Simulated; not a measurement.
Consider this structure.

```
Sb
1.0
     4.70042    0.00000    0.00000
     0.00000    4.70042    0.00000
     0.00000    0.00000    4.70042
Sb
4
Direct
  0.00000 0.00000 0.00000
  0.00000 0.50000 0.50000
  0.50000 0.00000 0.50000
  0.50000 0.50000 0.00000
```

**Describe what this structure looks like.**

The element is antimony. It belongs to space group Fm-3m (No. 225) and has a face-centred cubic lattice. It belongs to the family called face-centred cubic (Cu type). The cell holds four atoms. The neighbours of Sb are twelve Sb in a cuboctahedral arrangement at 3.32 Å. The bonds build a three-dimensional framework.

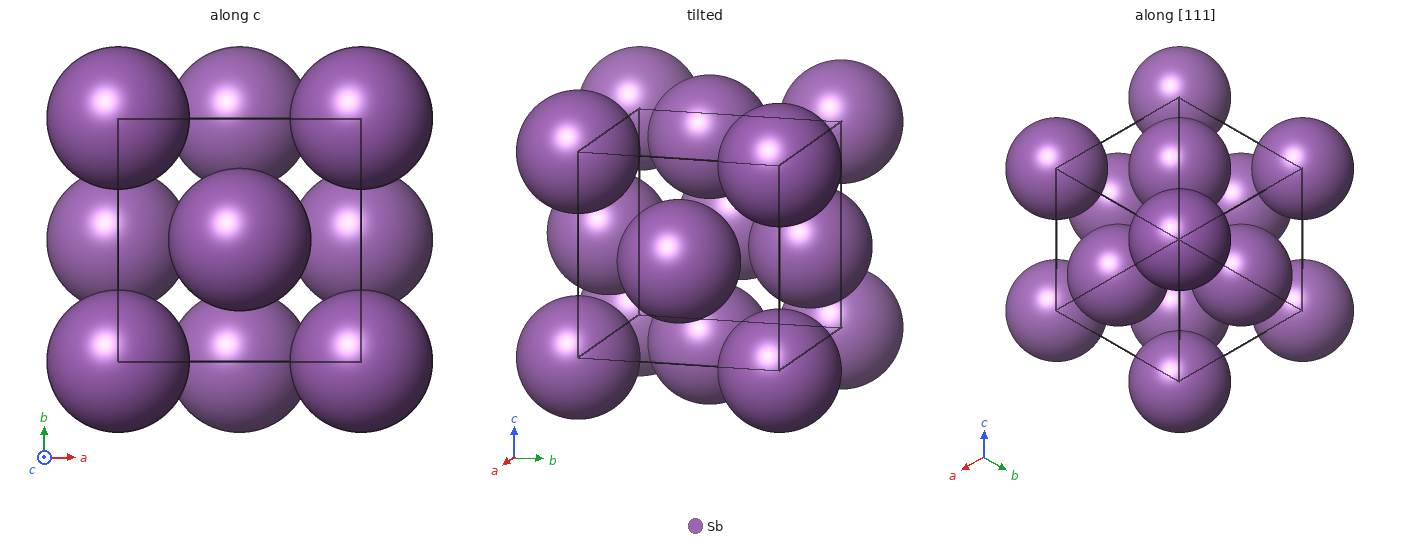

We look at a space-filling model of the crystal along the c axis, slightly off an axis and along [111]. The conventional unit cell is outlined; an atom on or near a face, edge or corner is repeated at each equivalent position. Colours: antimony purple.

Origin of the cell: a structure as deposited in the Crystallography Open Database. The cell was then strained or its atoms displaced on purpose. The program was used for an electronic-structure calculation on it.

Timing: the run behind this took 4 s of wall time on one thread of Arm Neoverse V1, with a peak memory of 0.34 GiB. The command was `dft run input.yaml --threads 1 --pin off --max-ram 3072MiB --backend cpu --events-out ev --progress --plain --runs-dir out`. The host was shared, so the time is rough. The program was a development build.
